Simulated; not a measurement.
TaRu (slab)

Input file:

```
crystal:
  lattice:
    - [3.3872292518, 0.0, 0.0]
    - [0.0, 6.7606544076, 0.0]
    - [0.0, 0.0, 25.1409816114]
  atoms:
    - { symbol: Ta, position: [0.5, 0.7, 0.2983177076] }
    - { symbol: Ru, position: [0.0, 0.4, 0.3252086799] }
    - { symbol: Ta, position: [0.5, 0.1, 0.3520996522] }
    - { symbol: Ru, position: [0.0, 0.8, 0.3789906245] }
    - { symbol: Ta, position: [0.5, 0.5, 0.4058815969] }
    - { symbol: Ru, position: [0.0, 0.2, 0.4327725692] }
    - { symbol: Ta, position: [0.5, 0.9, 0.4596635415] }
    - { symbol: Ru, position: [0.0, 0.6, 0.4865545138] }
    - { symbol: Ta, position: [0.5, 0.3, 0.5134454862] }
    - { symbol: Ru, position: [0.0, 0.0, 0.5403364585] }
    - { symbol: Ta, position: [0.5, 0.7, 0.5672274308] }
    - { symbol: Ru, position: [0.0, 0.4, 0.5941184031] }
    - { symbol: Ta, position: [0.5, 0.1, 0.6210093755] }
    - { symbol: Ru, position: [0.0, 0.8, 0.6479003478] }
    - { symbol: Ta, position: [0.5, 0.5, 0.6747913201] }
    - { symbol: Ru, position: [0.0, 0.2, 0.7016822924] }
basis:
  ecutwfc: 420
kpoints:
  mp_grid: { grid: [10, 5, 1] }
hamiltonian:
  xc: pbesol
scf:
  occupations: { method: gaussian, width: 0.1 }
output:
  forces: true
  eigenvalues: true
  write_density: true
  write_potential: true
  elf: true
  volumetric_format: npy
relax:
  adjacent_minimum: "off"
  f_tol: 0.02
  max_steps: 60
efield:
  axis: 3
  dipole_correction: true
  ramp_width: 0.04
```

Launched as:

```sh
dft run input.yaml --threads 8 --pin off --max-ram 15360MiB --backend cpu --events-out ev --progress --plain --runs-dir out
```

The fields are those of the run's last geometry, not of the input's.

Computed without spin polarisation.

Theory: DFT PBEsol, scalar-relativistic, plane waves, PAW.

What can the converged valence pseudo-density and electron localisation function tell about the bonding?

Ru–Ru (2.71 Å): ρ at the midpoint is about 0.4 e/Å³; the ELF is about 0.35 at the midpoint.

Does the calculation give a band gap?

It has no gap at the Fermi level at this level of theory.

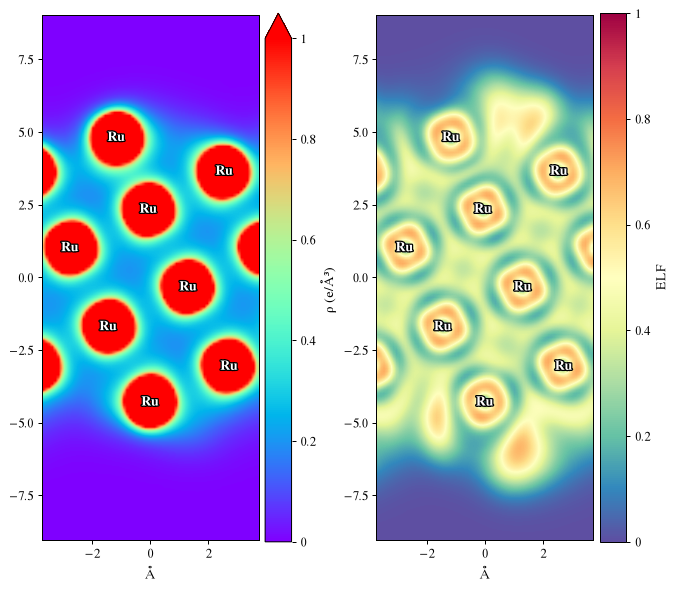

Computed valence pseudo-density and electron localisation function on the (100) plane of the calculation cell, a cut from vacuum to vacuum, in this order. 

The density is the valence pseudo-density of a PAW calculation; it isn't the true density close to the nuclei.

Timing: the PBEsol relaxation behind this (16 atoms in its input) took 75 s of wall time on 8 threads of AMD EPYC 9R45 (Zen 5), with a peak memory of 3.5 GiB. The host was shared, so the time is rough. The program was a development build.
